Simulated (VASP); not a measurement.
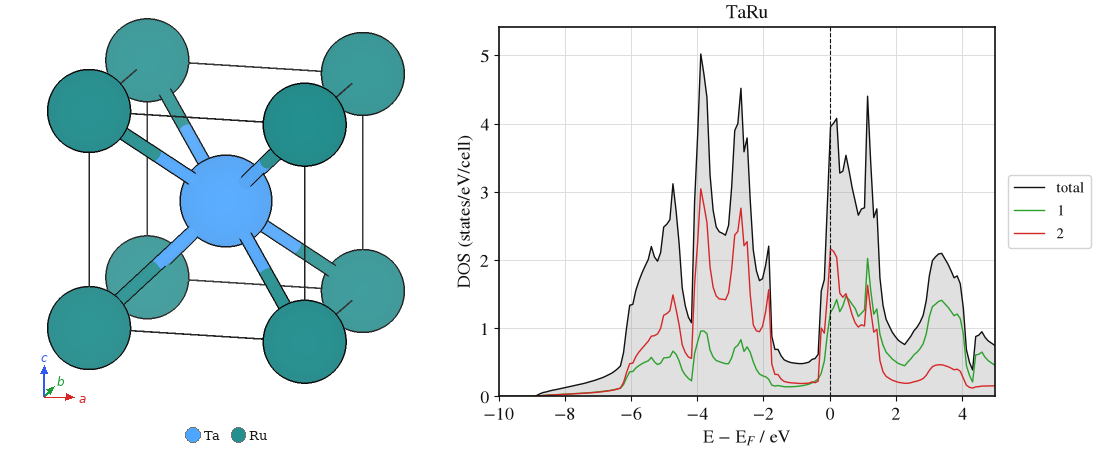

Density of states, beside the structure. Energies are counted from the Fermi level. The partial curves are projected inside the PAW spheres; the rest of the total lies in parts that aren't drawn and between the spheres.

The material is CsCl-type TaRu, space group Pm-3m, 2 atoms in the cell; cubic a = 3.174 Å.

Computed with VASP 6.6.1: PBE, VASP PAW PBE potentials, release 64 (Ta_pv, Ru_pv), no spin polarisation, no spin-orbit coupling, 14×14×14 k mesh in the self-consistent step, 520 eV cutoff, Gaussian smearing of 0.1 eV.

Question: Assign each number in the legend. The candidates: Ru, Ta.

Answer: 1 is Ta; 2 is Ru.

Question: Metal or insulator, and how many states lie at the Fermi level?

Answer: It is a metal. The density of states is about 3.4 per eV and cell at the Fermi level (mean within 0.1 eV) and changes fast nearby: within 0.3 eV it runs from 1.1 to 4.1 per eV and cell.

The density of states was taken on a 21×21×21 mesh with the tetrahedron method. Spin-orbit coupling is left out, which matters for Ta. With so many states at the Fermi level a magnetic or distorted state may lie lower. The cell was derived from a database entry in an earlier step, so it needn't be the measured one.

Cost: the VASP run behind this (2 atoms in its input) took 43 s of wall time on one MPI rank of Intel Xeon 6975P-C (Granite Rapids). Launch command: `mpirun -np 1 vasp_std > vasp.out`. The host was shared with other jobs, which can slow a run.
